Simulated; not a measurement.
Nudged elastic band, with input and output: Al$_{2}$Ga$_{7}$N$_{8}$ (part 1 of 3)

Al$_{2}$Ga$_{7}$N$_{8}$ (defect cell, 17 atoms in the cell), computed with DFT PBE, scalar-relativistic, plane waves, PAW, no spin polarisation.

The structure derives from a Materials Project entry. It belongs to a series of runs on one base structure; here: climbing-image band for the jump of Ga by 0.61 A. Figures and captions count atoms from 1; the log counts them from 0 in places.

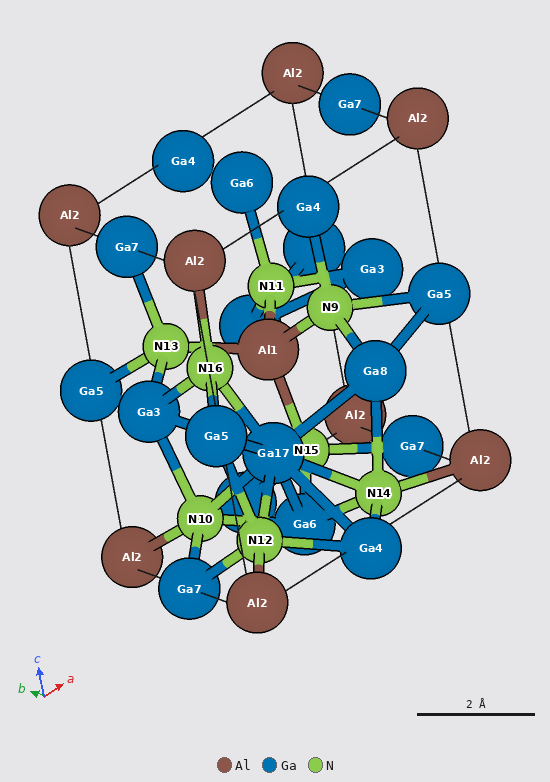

Fig. 1: The input geometry (ball-and-stick view of the cell of the calculation, seen slightly off an axis; atoms are numbered from 1 in the order of the input).

## Input file
```yaml
crystal:
  lattice:
    - [-4.5114331986, 4.5114331986, 0.0]
    - [0.0, 4.5114331986, -4.5114331986]
    - [-4.5114331986, 0.0, -4.5114331986]
  atoms:
    - { symbol: Al, position: [0.4896903054, 0.5050347904, 0.4958419421] }
    - { symbol: Al, position: [0.0137209806, -0.0209071249, 0.023690757] }
    - { symbol: Ga, position: [-0.0288625193, 0.5164301942, 0.5284454639] }
    - { symbol: Ga, position: [0.5139656202, -0.0099892747, -0.0274888522] }
    - { symbol: Ga, position: [-0.0288848669, -0.0204299592, 0.5283991916] }
    - { symbol: Ga, position: [0.5139596885, 0.5190898976, -0.0274667782] }
    - { symbol: Ga, position: [-0.0051744507, 0.4987154343, 0.0033571294] }
    - { symbol: Ga, position: [0.6463499094, -0.0456550055, 0.4405301146] }
    - { symbol: "N", position: [0.6033633143, 0.1503613596, 0.6187581384] }
    - { symbol: "N", position: [0.137425606, 0.5994394037, 0.1354093749] }
    - { symbol: "N", position: [0.6033913489, 0.623082511, 0.6187709528] }
    - { symbol: "N", position: [0.1374303922, 0.1233354643, 0.1353813692] }
    - { symbol: "N", position: [0.1320039997, 0.6119221325, 0.6397373614] }
    - { symbol: "N", position: [0.6571417016, 0.1423070167, 0.0538226018] }
    - { symbol: "N", position: [0.6237398359, 0.6211736534, 0.1295131656] }
    - { symbol: "N", position: [0.0667045456, 0.1305854768, 0.6676620648] }
    - { symbol: Ga, position: [0.2893627062, 1.1942899794, 0.3176097666] }
basis:
  ecutwfc: 420
  xc_grid: 2
kpoints:
  mp_grid: { grid: [2, 2, 2], shift: [0.0, 0.0, 0.0] }
hamiltonian:
  xc: pbe
scf:
  occupations: { method: gaussian, width: 0.02 }
output:
  forces: true
neb:
  images: 5
  f_tol: 0.05
  max_iterations: 70
  order_check: false
  final_atoms:
    - { symbol: Al, position: [0.5050347904, 0.4896903054, 0.4958419421] }
    - { symbol: Al, position: [-0.0209071249, 0.0137209806, 0.023690757] }
    - { symbol: Ga, position: [-0.0456550055, 0.6463499094, 0.4405301146] }
    - { symbol: Ga, position: [0.4987154343, -0.0051744507, 0.0033571294] }
    - { symbol: Ga, position: [-0.0204299592, -0.0288848669, 0.5283991916] }
    - { symbol: Ga, position: [0.5190898976, 0.5139596885, -0.0274667782] }
    - { symbol: Ga, position: [-0.0099892747, 0.5139656202, -0.0274888522] }
    - { symbol: Ga, position: [0.5164301942, -0.0288625193, 0.5284454639] }
    - { symbol: "N", position: [0.6119221325, 0.1320039997, 0.6397373614] }
    - { symbol: "N", position: [0.1423070167, 0.6571417016, 0.0538226018] }
    - { symbol: "N", position: [0.623082511, 0.6033913489, 0.6187709528] }
    - { symbol: "N", position: [0.1233354643, 0.1374303922, 0.1353813692] }
    - { symbol: "N", position: [0.1503613596, 0.6033633143, 0.6187581384] }
    - { symbol: "N", position: [0.5994394037, 0.137425606, 0.1354093749] }
    - { symbol: "N", position: [0.6211736534, 0.6237398359, 0.1295131656] }
    - { symbol: "N", position: [0.1305854768, 0.0667045456, 0.6676620648] }
    - { symbol: Ga, position: [0.1942899794, 1.2893627062, 0.3176097666] }
```

Run as:
```bash
dft run input.yaml --threads 4 --pin off --max-ram 10240MiB --backend cpu --events-out ev --progress --plain --runs-dir out
```

## The program's output
```
Warning: neb: disabling space-group detection — the band's intermediate images generally break the endpoint symmetry, so no spatial operation reduces the k-mesh or symmetrises the density, except that a semilocal band can use its path's symmetry ahead of convergence; time reversal is kept, so that k and −k are solved as one point where they differ and the mesh holds both, and exact exchange and, on two spinor components, a DFT+U term hold to it where the run has them: on two components no moment then forms, and a state that bears one, which a typed moment (crystal.atoms[].spin; refused beside efield: under a hybrid functional) reaches, can lie lower, under hf by electronvolts; crystal.symmetry.detect: false (a key that needs symmetry detection or time reversal refuses this as the deck is read) with time_reversal: false beside it drops time reversal too
Engine: dft, aarch64-unknown-linux-gnu
Pseudopotentials: kind: paw
Pseudopotential: Al, paw, valence charge 3, recommended cutoff 420 eV (normal), Al.paw
Pseudopotential: Ga, paw, valence charge 13, recommended cutoff 420 eV (normal), Ga.paw
Pseudopotential: N, paw, valence charge 5, recommended cutoff 420 eV (normal), N.paw
Functional definition: PBE
  parameter kappa = 0.804
  parameter beta = 0.06672455060314922
  exchange = pbe_x(kappa = kappa, mu = beta*pi^2/3)
  correlation = pbe_c(beta = beta)
parallel-image band execution: 4 concurrent image workers
NEB image 0
Crystal: 17 atoms, lattice volume = 183.643 Å³
Basis set: ecut = 420 eV, 3647 PW (Γ), exchange–correlation on 90×90×90 points (8 copies of the dense FFT grid, shifted against one another)
Bands: 86, of which v1, the nominal top of the filled ones, is band 69 counted from 1 (68 counted from 0)
Symmetry: 1 space group operations
k-points: 8
Non-local potential: Al, projectors of the file, l = 0: 2, l = 1: 2, l = 2: 1
Non-local potential: Ga, projectors of the file, l = 0: 2, l = 1: 2, l = 2: 3, l = 3: 1
Non-local potential: N, projectors of the file, l = 0: 2, l = 1: 2, l = 2: 1
PAW form: soft (Blöchl's): semilocal exchange-correlation on the pseudo side does not see the compensation charge
PAW one-centre angular grid: Al, 110 points (default); XC on 64 Gauss nodes
PAW one-centre angular grid: Ga, 590 points (default); XC on 64 Gauss nodes
PAW one-centre angular grid: N, 110 points (default); XC on 64 Gauss nodes
Initial density: superposition of atomic densities (neutral atoms: chi_scale 0, normalization atom), corrected by the library's trained network
Initial wavefunctions: pseudopotential atomic-orbital guess
Functional: x = pbe(κ = 0.804, μ = 0.2195149727645171), c = pbe(β = 0.06672455060314922)
SCF iter   1: F=—  HF=-30628.702969 eV  |F-HF|=—  |Δ(HF+E_count)|=         —  Δρ=7.49e-3  dr2=1.23e-1  ethr=1.77e-3  ⟨swp⟩=6.1  Hψ=2662  notcnv=0  defer=37
preconditioner: auto → Resta (q_TF=auto, 2.598 Å⁻¹)  ε∞=4.9  [insulator: Δε(μ)=0.471 eV  Ē_g=16.250 eV  σ=0.020 eV  W_gap=0.58  n_scr=58 (ndim 8)  ℏωp=32.1 eV  f_vac=0.000  D(μ)=18.04/eV (n_scr^D=258)  ε∞_Penn≈4.9]
SCF iter   2: F=—  HF=-30628.683340 eV  |F-HF|=—  |Δ(HF+E_count)|=   1.96e-2  Δρ=3.72e-3  dr2=3.07e-2  ethr=8.97e-5  ⟨swp⟩=2.0  Hψ=861  notcnv=0  defer=83
preconditioner: auto → Kerker (q_TF=auto, 2.598 Å⁻¹)  [metal: Δε(μ)=0.000 eV  Ē_g=16.243 eV  σ=0.020 eV  W_gap=0.00  n_scr=58 (ndim 8)  ℏωp=32.1 eV  f_vac=0.000  D(μ)=14.10/eV (n_scr^D=168)]
SCF iter   3: F=—  HF=-30628.677422 eV  |F-HF|=—  |Δ(HF+E_count)|=   5.92e-3  Δρ=9.31e-4  dr2=2.96e-3  ethr=2.24e-5  ⟨swp⟩=2.0  Hψ=854  notcnv=0  defer=83
SCF iter   4: F=—  HF=-30628.676996 eV  |F-HF|=—  |Δ(HF+E_count)|=   4.27e-4  Δρ=4.38e-4  dr2=6.32e-4  ethr=2.16e-6  ⟨swp⟩=2.0  Hψ=1187  notcnv=0  defer=83
SCF iter   5: F=—  HF=-30628.676741 eV  |F-HF|=—  |Δ(HF+E_count)|=   2.55e-4  Δρ=2.07e-4  dr2=1.91e-4  ethr=4.62e-7  ⟨swp⟩=2.0  Hψ=1143  notcnv=0  defer=83
SCF iter   6: F=—  HF=-30628.676692 eV  |F-HF|=—  |Δ(HF+E_count)|=   4.90e-5  Δρ=7.80e-5  dr2=3.53e-5  ethr=1.40e-7  ⟨swp⟩=2.0  Hψ=1090  notcnv=0  defer=83
SCF iter   7: F=—  HF=-30628.676620 eV  |F-HF|=—  |Δ(HF+E_count)|=   7.19e-5  Δρ=3.11e-5  dr2=4.36e-6  ethr=2.57e-8  ⟨swp⟩=2.0  Hψ=922  notcnv=0  defer=83
SCF iter   8: F=—  HF=-30628.676619 eV  |F-HF|=—  |Δ(HF+E_count)|=   4.84e-7  Δρ=2.35e-5  dr2=1.16e-6  ethr=3.18e-9  ⟨swp⟩=2.0  Hψ=1150  notcnv=0  defer=83
SCF iter   9: F=—  HF=-30628.676618 eV  |F-HF|=—  |Δ(HF+E_count)|=   8.27e-7  Δρ=8.53e-6  dr2=2.55e-7  ethr=8.44e-10  ⟨swp⟩=2.0  Hψ=1149  notcnv=0  defer=83
SCF iter  10: F=-30628.676618 eV  HF=-30628.676618 eV  |F-HF|=1.01e-8  |Δ(HF+E_count)|=   4.24e-8  Δρ=2.11e-6  dr2=2.06e-8  ethr=7.30e-11  ⟨swp⟩=4.0  Hψ=2330  notcnv=0
SCF 1 converged in 10 iterations: F = -30628.676618 eV  dr2 = 2.06e-8
  greatest PAW one-centre occupation: 0.996 electrons in one spin orbital (limit 2), on the Ga atom at site 4 (counted from 0), in its partial waves of l = 2
NSCF: frozen V_eff on 8 k-points
NEB image 6
SCF iter   1: F=—  HF=-30628.702811 eV  |F-HF|=—  |Δ(HF+E_count)|=         —  Δρ=7.49e-3  dr2=1.23e-1  ethr=1.77e-3  ⟨swp⟩=6.0  Hψ=2716  notcnv=0  defer=34
SCF iter   2: F=—  HF=-30628.683327 eV  |F-HF|=—  |Δ(HF+E_count)|=   1.95e-2  Δρ=3.72e-3  dr2=3.07e-2  ethr=8.96e-5  ⟨swp⟩=2.0  Hψ=861  notcnv=0  defer=83
SCF iter   3: F=—  HF=-30628.677418 eV  |F-HF|=—  |Δ(HF+E_count)|=   5.91e-3  Δρ=9.27e-4  dr2=2.95e-3  ethr=2.24e-5  ⟨swp⟩=2.0  Hψ=841  notcnv=0  defer=83
SCF iter   4: F=—  HF=-30628.676995 eV  |F-HF|=—  |Δ(HF+E_count)|=   4.23e-4  Δρ=4.36e-4  dr2=6.31e-4  ethr=2.15e-6  ⟨swp⟩=2.0  Hψ=1187  notcnv=0  defer=83
SCF iter   5: F=—  HF=-30628.676741 eV  |F-HF|=—  |Δ(HF+E_count)|=   2.54e-4  Δρ=2.07e-4  dr2=1.90e-4  ethr=4.61e-7  ⟨swp⟩=2.0  Hψ=1143  notcnv=0  defer=83
SCF iter   6: F=—  HF=-30628.676696 eV  |F-HF|=—  |Δ(HF+E_count)|=   4.50e-5  Δρ=7.78e-5  dr2=3.51e-5  ethr=1.39e-7  ⟨swp⟩=2.0  Hψ=1090  notcnv=0  defer=83
SCF iter   7: F=—  HF=-30628.676620 eV  |F-HF|=—  |Δ(HF+E_count)|=   7.66e-5  Δρ=3.09e-5  dr2=4.33e-6  ethr=2.56e-8  ⟨swp⟩=2.0  Hψ=922  notcnv=0  defer=83
SCF iter   8: F=—  HF=-30628.676619 eV  |F-HF|=—  |Δ(HF+E_count)|=   4.34e-7  Δρ=2.36e-5  dr2=1.15e-6  ethr=3.16e-9  ⟨swp⟩=2.0  Hψ=1151  notcnv=0  defer=83
SCF iter   9: F=—  HF=-30628.676618 eV  |F-HF|=—  |Δ(HF+E_count)|=   8.40e-7  Δρ=8.49e-6  dr2=2.53e-7  ethr=8.36e-10  ⟨swp⟩=2.0  Hψ=1151  notcnv=0  defer=83
SCF iter  10: F=-30628.676618 eV  HF=-30628.676618 eV  |F-HF|=1.04e-8  |Δ(HF+E_count)|=   4.29e-8  Δρ=2.12e-6  dr2=2.09e-8  ethr=7.30e-11  ⟨swp⟩=4.0  Hψ=2330  notcnv=0
SCF 2 converged in 10 iterations: F = -30628.676618 eV  dr2 = 2.09e-8
[... from here on the iterations of each SCF are left out, up to the last one ...]
NSCF: frozen V_eff on 8 k-points
NEB end point (image 0): max|allowed force component| = 8.908e-3 eV/Å (the criterion of neb.relax_end_points is 1.000e-2)
NEB end point (image 6): max|allowed force component| = 8.908e-3 eV/Å (the criterion of neb.relax_end_points is 1.000e-2)
NEB image 1
preconditioner: auto → Resta (q_TF=auto, 2.598 Å⁻¹)  ε∞=4.9  [insulator: Δε(μ)=0.513 eV  Ē_g=16.281 eV  σ=0.020 eV  W_gap=0.53  n_scr=58 (ndim 8)  ℏωp=32.1 eV  f_vac=0.000  D(μ)=17.68/eV (n_scr^D=228)  ε∞_Penn≈4.9]
preconditioner: auto → Kerker (q_TF=auto, 2.598 Å⁻¹)  [metal: Δε(μ)=0.002 eV  Ē_g=16.277 eV  σ=0.020 eV  W_gap=0.07  n_scr=58 (ndim 8)  ℏωp=32.1 eV  f_vac=0.000  D(μ)=14.05/eV (n_scr^D=168)]
SCF 3 converged in 10 iterations: F = -30628.567979 eV  dr2 = 3.15e-8
NEB image 2
preconditioner: auto → Resta (q_TF=auto, 2.598 Å⁻¹)  ε∞=4.9  [insulator: Δε(μ)=0.076 eV  Ē_g=16.296 eV  σ=0.020 eV  W_gap=0.99  n_scr=58 (ndim 8)  ℏωp=32.1 eV  f_vac=0.000  D(μ)=0.53/eV (n_scr^D=0)  ε∞_Penn≈4.9]
preconditioner: auto → Kerker (q_TF=auto, 2.598 Å⁻¹)  [metal: Δε(μ)=0.001 eV  Ē_g=16.295 eV  σ=0.020 eV  W_gap=0.02  n_scr=58 (ndim 8)  ℏωp=32.1 eV  f_vac=0.000  D(μ)=14.10/eV (n_scr^D=168)]
SCF 4 converged in 11 iterations: F = -30628.384566 eV  dr2 = 1.58e-8
NEB image 3
preconditioner: auto → Resta (q_TF=auto, 2.598 Å⁻¹)  ε∞=4.9  [insulator: Δε(μ)=0.219 eV  Ē_g=16.302 eV  σ=0.020 eV  W_gap=1.00  n_scr=58 (ndim 8)  ℏωp=32.1 eV  f_vac=0.000  D(μ)=0.00/eV (n_scr^D=0)  ε∞_Penn≈4.9]
SCF 5 converged in 12 iterations: F = -30628.282394 eV  dr2 = 7.01e-9
NEB image 4
preconditioner: auto → Kerker (q_TF=auto, 2.598 Å⁻¹)  [metal: Δε(μ)=0.001 eV  Ē_g=16.296 eV  σ=0.020 eV  W_gap=0.02  n_scr=58 (ndim 8)  ℏωp=32.1 eV  f_vac=0.000  D(μ)=14.10/eV (n_scr^D=168)]
SCF 6 converged in 11 iterations: F = -30628.384566 eV  dr2 = 1.62e-8
NEB image 5
preconditioner: auto → Resta (q_TF=auto, 2.598 Å⁻¹)  ε∞=4.9  [insulator: Δε(μ)=0.513 eV  Ē_g=16.282 eV  σ=0.020 eV  W_gap=0.53  n_scr=58 (ndim 8)  ℏωp=32.1 eV  f_vac=0.000  D(μ)=17.68/eV (n_scr^D=228)  ε∞_Penn≈4.9]
SCF 7 converged in 10 iterations: F = -30628.567979 eV  dr2 = 3.16e-8
NEB iter   1: max|band force component| = 1.131e0 eV/Å  barrier→ = 0.3942 eV  barrier← = 0.3942 eV  Δτ_max = 0.0398 Å  (74 SCF iters)
NEB image 1
Initial density: handed on by an earlier stage of this run
Initial wavefunctions: those handed on with the density
preconditioner: auto → Kerker (q_TF=auto, 2.598 Å⁻¹)  [metal: Δε(μ)=0.001 eV  Ē_g=16.269 eV  σ=0.020 eV  W_gap=0.03  n_scr=58 (ndim 8)  ℏωp=32.1 eV  f_vac=0.000  D(μ)=14.10/eV (n_scr^D=168)]
SCF 8 converged in 9 iterations: F = -30628.597177 eV  dr2 = 9.70e-9
NEB image 2
preconditioner: auto → Resta (q_TF=auto, 2.598 Å⁻¹)  ε∞=4.9  [insulator: Δε(μ)=0.382 eV  Ē_g=16.287 eV  σ=0.020 eV  W_gap=0.58  n_scr=58 (ndim 8)  ℏωp=32.1 eV  f_vac=0.000  D(μ)=18.85/eV (n_scr^D=258)  ε∞_Penn≈4.9]
preconditioner: auto → Kerker (q_TF=auto, 2.598 Å⁻¹)  [metal: Δε(μ)=0.005 eV  Ē_g=16.283 eV  σ=0.020 eV  W_gap=0.15  n_scr=58 (ndim 8)  ℏωp=32.1 eV  f_vac=0.000  D(μ)=14.19/eV (n_scr^D=168)]
SCF 9 converged in 10 iterations: F = -30628.446654 eV  dr2 = 3.67e-8
NEB image 3
preconditioner: auto → Resta (q_TF=auto, 2.598 Å⁻¹)  ε∞=4.9  [insulator: Δε(μ)=0.177 eV  Ē_g=16.287 eV  σ=0.020 eV  W_gap=1.00  n_scr=58 (ndim 8)  ℏωp=32.1 eV  f_vac=0.000  D(μ)=0.00/eV (n_scr^D=0)  ε∞_Penn≈4.9]
SCF 10 converged in 10 iterations: F = -30628.358654 eV  dr2 = 2.24e-8
NEB image 4
SCF 11 converged in 10 iterations: F = -30628.446654 eV  dr2 = 3.67e-8
NEB image 5
SCF 12 converged in 9 iterations: F = -30628.597177 eV  dr2 = 9.70e-9
NEB iter   2: max|band force component| = 8.816e-1 eV/Å  barrier→ = 0.3180 eV  barrier← = 0.3180 eV  Δτ_max = 0.1962 Å  (48 SCF iters)
[... from here on the SCF iterations and repeated set-up lines of each step are left out, up to the last step ...]
NEB image 1
SCF 13 converged in 9 iterations: F = -30628.576261 eV  dr2 = 6.31e-8
```

Time and hardware: the PBE path search behind this (17 atoms in its input) took 3.2 min (wall time) on 4 threads of Arm Neoverse V1, with a peak memory of 1.3 GiB. The host was shared with other jobs. The program was a development build.
